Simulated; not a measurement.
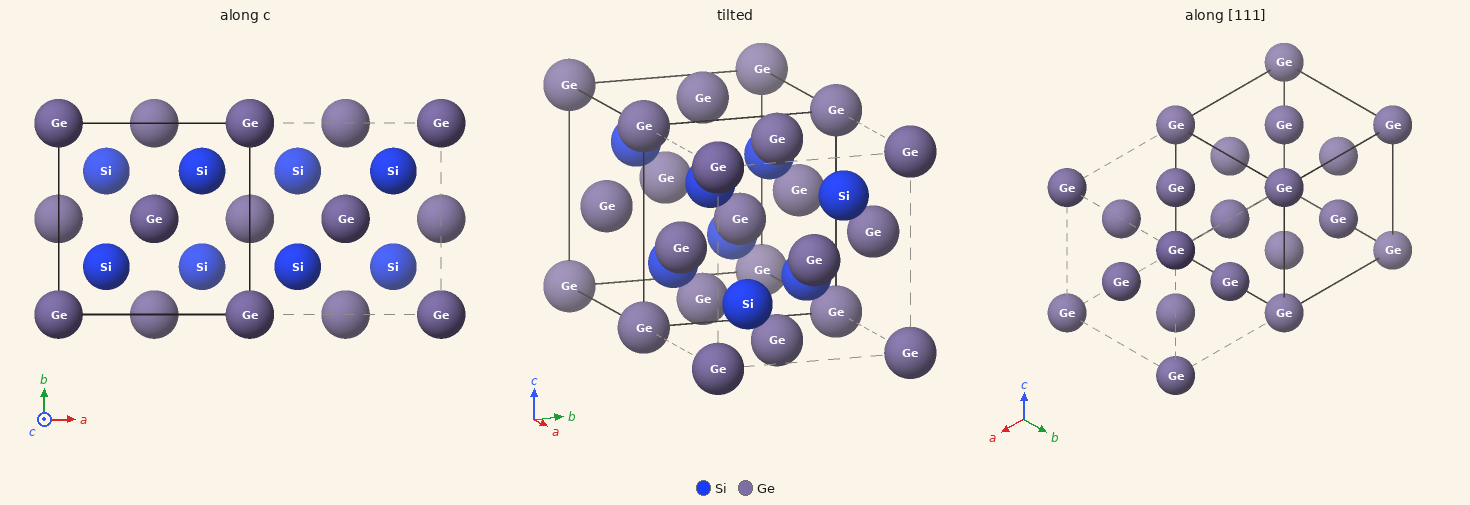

View along the c axis, slightly off an axis and along [111], drawn as a spheres-only model. A block of 2×1×1 cells is shown, with one conventional unit cell in solid outline. Cell: a = 5.598 Å, b = 5.598 Å, c = 5.598 Å, α = 90.00°, β = 90.00°, γ = 90.00°.

The structure is one of SiGe. The lattice is face-centred cubic and the space group F-43m (No. 216). Its structure type: zinc blende (sphalerite type). One cell contains 4 Si, 4 Ge, 8 atoms in all. Around each Si lie four Ge in a tetrahedral arrangement at about 2.4 Å. Ge is linked to four Si in a tetrahedral arrangement at about 2.4 Å.

Provenance: a structure listed in the Materials Project, with elements exchanged, so it need not be a known form of the compound. The picture shows the end point of a geometry optimisation with DFT PBE, scalar-relativistic, plane waves, PAW.

The PBE cell relaxation behind this (2 atoms in its input) took 2.3 s (wall time) on one thread of AMD EPYC 9R45 (Zen 5), with a peak memory of 0.38 GiB. The host was shared, so the time is rough. The program was a development build.
